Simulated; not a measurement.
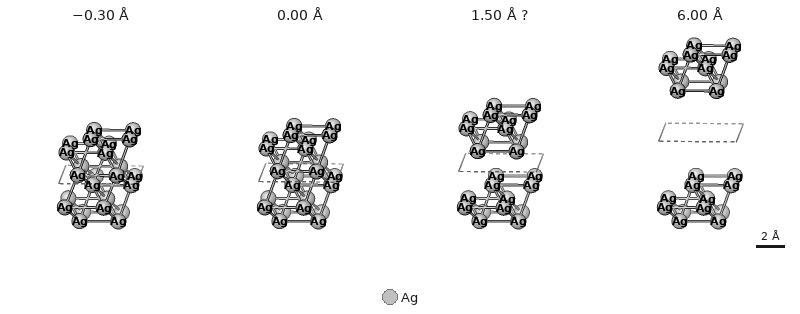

Crystalline Ag (Im-3m): the crystal is pulled apart rigidly along the normal of the (−1 1 2) plane of the conventional cell, at a cut between a plane of Ag below and one of Ag above, 1.35 Å apart. One cut stands in each cell, which starts 9.5 Å high; nothing is relaxed, and the dashed outline marks the cut. A ball-and-stick model of the layers on both sides of the cut, seen from the side, nearly along the cut plane.

Level of theory: DFT r2SCAN, scalar-relativistic, plane waves, PAW. (plane-wave cutoff 500 eV; k-point mesh 16 × 10 × 5; occupations gaussian; smearing width 0.15 eV; no spin polarisation). Energies (free energies at the smearing named) are counted from the cell as listed in its source, which wasn't relaxed.

| opening (Å) | ΔE per area (J/m²) |
| --- | --- |
| −0.30 | 0.203 |
| −0.15 | 0.006 |
| 0.00 | 0.000 |
| 0.25 | 0.195 |
| 0.50 | 0.484 |
| 0.75 | 0.781 |
| 1.00 | 1.053 |
| 1.50 | ? |
| 2.00 | 1.776 |
| 3.00 | 2.050 |
| 4.50 | 2.146 |
| 6.00 | 2.158 |

Q: Estimate the missing energy from the other rows, and compare with the calculation.

A: A straight line between the two neighbours gives 1.414 J/m². A cubic through the four nearest rows (0.75, 1.00, 2.00, 3.00) gives, with Lagrange weights, (−0.5333)(0.781) + (1.1250)(1.053) + (0.4500)(1.776) + (−0.0417)(2.050) = 1.482 J/m². The calculation gives 1.486 J/m², so the cubic is 0.004 J/m² too low and the straight line 0.072 J/m² too low, as the curve bends downwards here.

The whole profile:

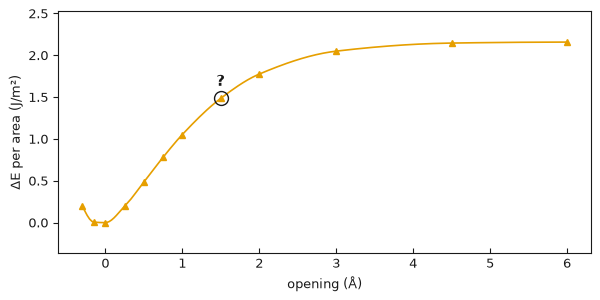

Run times: 12 of the runs behind this (r2SCAN single point; inputs of 7 atoms) took 68 s to 1.8 min of wall time each (median 78 s), on 2 threads of AMD EPYC 9R45 (Zen 5). Launch command: `dft run input.yaml --threads 2 --pin off --max-ram 5120MiB --backend cpu --events-out ev --progress --plain --runs-dir out`. The hosts were shared, so the times are rough. The program was a development build.
